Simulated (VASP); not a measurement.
# Molecular dynamics, with input and output: Mg (part 5 of 5)

Continued. System: Mg (Im-3m, 18 atoms in the cell). Method: Kohn-Sham DFT of a periodic cell, PBE, VASP PAW PBE potentials, recommended, no spin polarisation (VASP 6.6.1); cutoff 520 eV, 2×2×2 k-mesh, fermi-dirac of 0.0689 eV. The structure derives from a Materials Project entry. It belongs to a series of runs on one base structure; here: dynamics (nve) at 800 K, volume × 1.02.

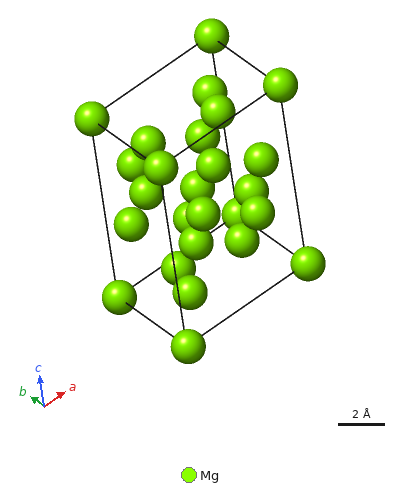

**Figure 1.** The geometry at step 16 of the log (spheres-only view of the cell of the calculation, seen slightly off an axis).

## Trajectory as extended XYZ, continued
```
18
Lattice="3.5690 -7.1380 0.0000 0.0000 -3.5690 -7.1380 7.1380 0.0000 -3.5690" Properties=species:S:1:pos:R:3:forces:R:3 step=15 energy=-25.95157 temperature=465.5
Mg    8.7719   -8.9432   -8.6894    0.3640  -0.0117  -0.3637
Mg    3.5528   -7.2144   -6.9388    0.0452   0.1186  -0.4782
Mg    5.4173   -5.3236   -9.1278   -0.3354  -0.2076   0.6028
Mg    5.2289   -9.0292   -5.3312    0.5869   0.5562   0.3474
Mg    7.2576   -7.1213   -7.1266   -0.5006   0.1106   0.0756
Mg    1.7399   -5.3299   -5.5143   -0.0861  -0.0439   0.3588
Mg    3.3335   -3.5342   -7.2016    0.5032  -0.2886   0.1073
Mg    3.5559   -6.9201   -3.6029    0.0711  -0.5679  -0.2623
Mg    5.4756   -5.3445   -5.4151   -0.1746   0.0449  -0.0959
Mg    7.0917   -3.3968   -7.1051   -0.0026  -0.6681  -0.0616
Mg    7.2510   -7.0541   -3.5967   -0.3578  -0.2341   0.0619
Mg    9.0008   -5.4937   -5.3160   -0.1567   0.5686   0.0162
Mg    3.5421   -3.7462   -3.6174    0.1061   0.2715  -0.0878
Mg    5.4156   -1.7078   -5.3023   -0.0370  -0.1264   0.0272
Mg    5.3884   -5.3656   -1.8636   -0.1658   0.1877   0.3120
Mg    7.1352   -3.6553   -3.4972    0.2061   0.0484  -0.3970
Mg    1.8174   -1.9199   -1.9290    0.1132   0.2863   0.3782
Mg    0.0340   -3.4790   -6.9728   -0.1816  -0.0433  -0.5393
18
Lattice="3.5690 -7.1380 0.0000 0.0000 -3.5690 -7.1380 7.1380 0.0000 -3.5690" Properties=species:S:1:pos:R:3:forces:R:3 step=16 energy=-25.87655 temperature=431.4
Mg    8.7637   -8.9445   -8.6755    0.3833  -0.0168  -0.3902
Mg    3.5520   -7.2188   -6.9280    0.0426   0.1233  -0.4970
Mg    5.4198   -5.3226   -9.1382   -0.3474  -0.2186   0.6273
Mg    5.2235   -9.0334   -5.3280    0.6228   0.5818   0.3652
Mg    7.2630   -7.1198   -7.1254   -0.5229   0.1223   0.0798
Mg    1.7364   -5.3284   -5.5232   -0.0889  -0.0545   0.3769
Mg    3.3204   -3.5334   -7.2053    0.5272  -0.2993   0.1124
Mg    3.5554   -6.9084   -3.6064    0.0748  -0.6022  -0.2741
Mg    5.4829   -5.3436   -5.4198   -0.1864   0.0455  -0.0965
Mg    7.0888   -3.3888   -7.1032   -0.0071  -0.6999  -0.0660
Mg    7.2567   -7.0497   -3.5984   -0.3758  -0.2427   0.0712
Mg    9.0051   -5.5001   -5.3134   -0.1589   0.5956   0.0160
Mg    3.5409   -3.7568   -3.6211    0.1097   0.2949  -0.0937
Mg    5.4195   -1.7034   -5.2988   -0.0387  -0.1333   0.0261
Mg    5.3899   -5.3654   -1.8673   -0.1755   0.1939   0.3249
Mg    7.1361   -3.6609   -3.4945    0.2162   0.0541  -0.4122
Mg    1.8201   -1.9274   -1.9368    0.1250   0.3010   0.3977
Mg    3.6046  -10.6113   -6.9645   -0.2017  -0.0434  -0.5661
18
Lattice="3.5690 -7.1380 0.0000 0.0000 -3.5690 -7.1380 7.1380 0.0000 -3.5690" Properties=species:S:1:pos:R:3:forces:R:3 step=17 energy=-25.80291 temperature=397.9
Mg    8.7558   -8.9459   -8.6621    0.4013  -0.0216  -0.4163
Mg    3.5513   -7.2231   -6.9178    0.0402   0.1281  -0.5154
Mg    5.4219   -5.3219   -9.1481   -0.3581  -0.2298   0.6490
Mg    5.2186   -9.0371   -5.3245    0.6564   0.6040   0.3812
Mg    7.2679   -7.1181   -7.1242   -0.5419   0.1337   0.0839
Mg    1.7329   -5.3270   -5.5317   -0.0921  -0.0655   0.3938
Mg    3.3078   -3.5329   -7.2089    0.5484  -0.3087   0.1172
Mg    3.5549   -6.8972   -3.6103    0.0781  -0.6349  -0.2842
Mg    5.4900   -5.3427   -5.4245   -0.1986   0.0456  -0.0953
Mg    7.0858   -3.3814   -7.1013   -0.0106  -0.7288  -0.0702
Mg    7.2621   -7.0456   -3.6000   -0.3932  -0.2506   0.0812
Mg    9.0093   -5.5060   -5.3108   -0.1596   0.6190   0.0150
Mg    3.5398   -3.7671   -3.6248    0.1140   0.3182  -0.0998
Mg    5.4234   -1.6990   -5.2952   -0.0402  -0.1394   0.0241
Mg    5.3913   -5.3650   -1.8706   -0.1846   0.2000   0.3365
Mg    7.1372   -3.6664   -3.4922    0.2255   0.0601  -0.4263
Mg    1.8228   -1.9348   -1.9441    0.1359   0.3148   0.4162
Mg    3.6060  -10.6055   -6.9567   -0.2216  -0.0441  -0.5910
```

This output came from the following input.

## INCAR
```
ALGO = Fast ; ANDERSEN_PROB = 0.0
EDIFF = 1E-5 ; ENCUT = 520
GGA = PE ; IBRION = 0
ISIF = 2 ; ISMEAR = -1
ISYM = 0 ; LASPH = T
LCHARG = T ; LREAL = Auto
LWAVE = F ; MDALGO = 1
NBANDS = 33 ; NELM = 100
NELMIN = 4 ; NSW = 18
POTIM = 1.5 ; PREC = Accurate
RANDOM_SEED = 52924 0 0 ; SIGMA = 0.0689
TEBEG = 800.0 ; TEEND = 800.0
```

## KPOINTS
```
Automatic mesh
0
Gamma
  2 2 2
  0.5 0.5 0.5
```

## POSCAR
```
Mg
1.0
    3.5690100022     -7.1380200043      0.0000000000
    0.0000000000     -3.5690100022     -7.1380200043
    7.1380200043      0.0000000000     -3.5690100022
Mg
18
Direct
    0.8333333333      0.8333333333      0.8333333333
    0.5555555556      0.8888888889      0.2222222222
    0.2777777778      0.9444444444      0.6111111111
    0.9444444444      0.6111111111      0.2777777778
    0.6666666667      0.6666666667      0.6666666667
    0.3888888889      0.7222222222      0.0555555556
    0.1111111111      0.7777777778      0.4444444444
    0.7777777778      0.4444444444      0.1111111111
    0.5000000000      0.5000000000      0.5000000000
    0.2222222222      0.5555555556      0.8888888889
    0.8888888889      0.2222222222      0.5555555556
    0.6111111111      0.2777777778      0.9444444444
    0.3333333333      0.3333333333      0.3333333333
    0.0555555556      0.3888888889      0.7222222222
    0.7222222222      0.0555555556      0.3888888889
    0.4444444444      0.1111111111      0.7777777778
    0.1666666667      0.1666666667      0.1666666667
    0.0000000000      0.0000000000      0.0000000000
```

Command:
```bash
cat potpaw_PBE.64/Mg/POTCAR > POTCAR
mpirun -np 1 vasp_std > vasp.out
```

## Summary

- outcome: finished
- mean temperature over the second half: 532 K
- trajectory: 18 frames kept
- space group of the start (tolerance 0.01 Å): Im-3m (229)
- electrons treated: 36
- potential energy (free energy of the electrons) (last step): −25.8029 eV
- pressure (without the kinetic term) (last step): 1.35 GPa
- final volume (last step): 409.15 Å³
- largest force (length of the vector) (last step): 0.970 eV/Å
- hardware: 1 thread of Intel Xeon (Granite Rapids), 64 GiB of memory available, shared host
- wall time: 4.7 min
- peak memory: 0.61 GiB
